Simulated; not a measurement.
```
CELL_PARAMETERS angstrom
-1.50659 -2.60949 0.00000
1.50659 -2.60949 0.00000
0.00000 -1.73966 5.39905
ATOMIC_POSITIONS crystal
Ti 0.49024 0.51789 0.50851
Na 0.01492 0.98449 0.00232
O 0.76579 0.77102 0.71760
O 0.21962 0.25091 0.29502
```

Space group P1; a structure from a database of computed crystals, not necessarily the ambient phase; changed on purpose from its base cell (atoms moved at random by about 0.05 A); not relaxed (largest force 0.5 eV/Å).

All numbers below come from Kohn-Sham DFT of a periodic cell, PBE, built-in PAW.

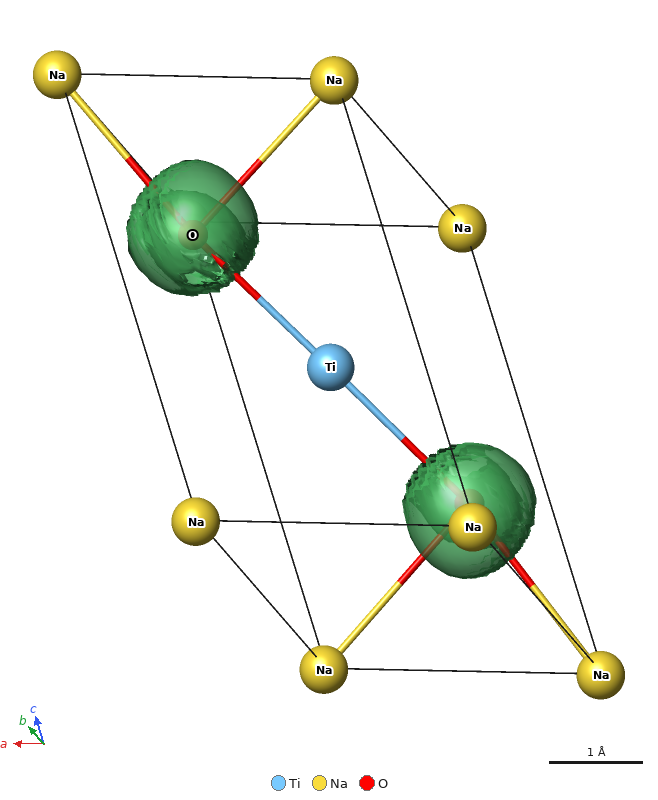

NaTiO2. Isosurface of the ELF at 0.8 (green), seen at an oblique angle. Core shells and regions of very low density are left out. Sticks mark near contacts.

> Identify the bonds, lone pairs and shells in this picture.

The ELF exceeds this value in two regions wrapped around O (the valence shell of each), counted in one cell of 4 atoms. Any copies at cell faces, edges or corners count once. Profiles from the grid: Ti–O (2.05 Å): the ELF peaks at about 0.80 in the valence shell of O, 0.6 Å from its nucleus, and is about 0.15 at the midpoint (no shared electron pair shows on this line). Na–O (2.29 Å): the ELF is about 0.10 at the midpoint (no shared electron pair shows on this line).

> Does the calculation make it a metal, or give it a gap?

It has no gap at the Fermi level in this calculation; for some compounds with open d or f shells that is a failure of the functional, or of the magnetic order tried, and not a property.

Time and hardware: a run of the PBE single point behind this (4 atoms in its input) took 42 s of wall time on one thread of Intel Xeon at 2.3 GHz, with a peak memory of 0.71 GiB. Command: `dft run input.yaml --threads 1 --pin off --max-ram 3584MiB --backend cpu --events-out ev --progress --plain --runs-dir out`. The host was shared with other jobs. The program was a development build.
